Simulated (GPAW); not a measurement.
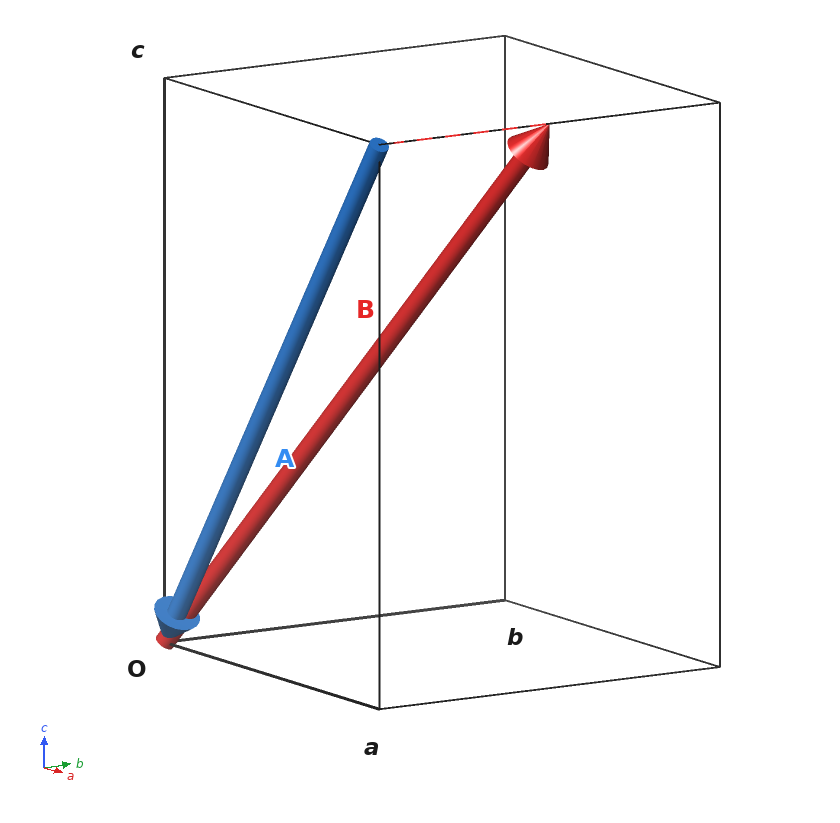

For NaBi, a cell listed in the Materials Project, as set up for an electronic-structure calculation: each arrow starts at a corner of the unit cell and ends on its surface; where a tip isn't a corner, dashed lines run from it parallel to the axes. All values are computed from the atomic coordinates in the standard setting (tolerance 0.002 Å).

a = 3.405 Å, b = 3.405 Å, c = 4.867 Å, α = 90.00°, β = 90.00°, γ = 90.00°.

> Give [uvw] of each arrow.

Arrow A runs from (1, 0, 1) to (0, 0, 0), so [−1 0 −1]; Arrow B runs from (0, 0, 0) to (1, 1/2, 1), so [2 1 2].

> How long is the vector ua + vb + wc in each case, and what angles do the directions make?

A 5.940 Å; B 12.359 Å. A–B: 164.0°.

> In P4/mmm (No. 123), how many directions are equivalent to A (Laue class 4/mmm, both senses counted)?

8.

A run of the PBE single point behind this (2 atoms in its input) took 51 s of wall time on one thread of Arm Neoverse V1. The host was shared, so the time is rough.
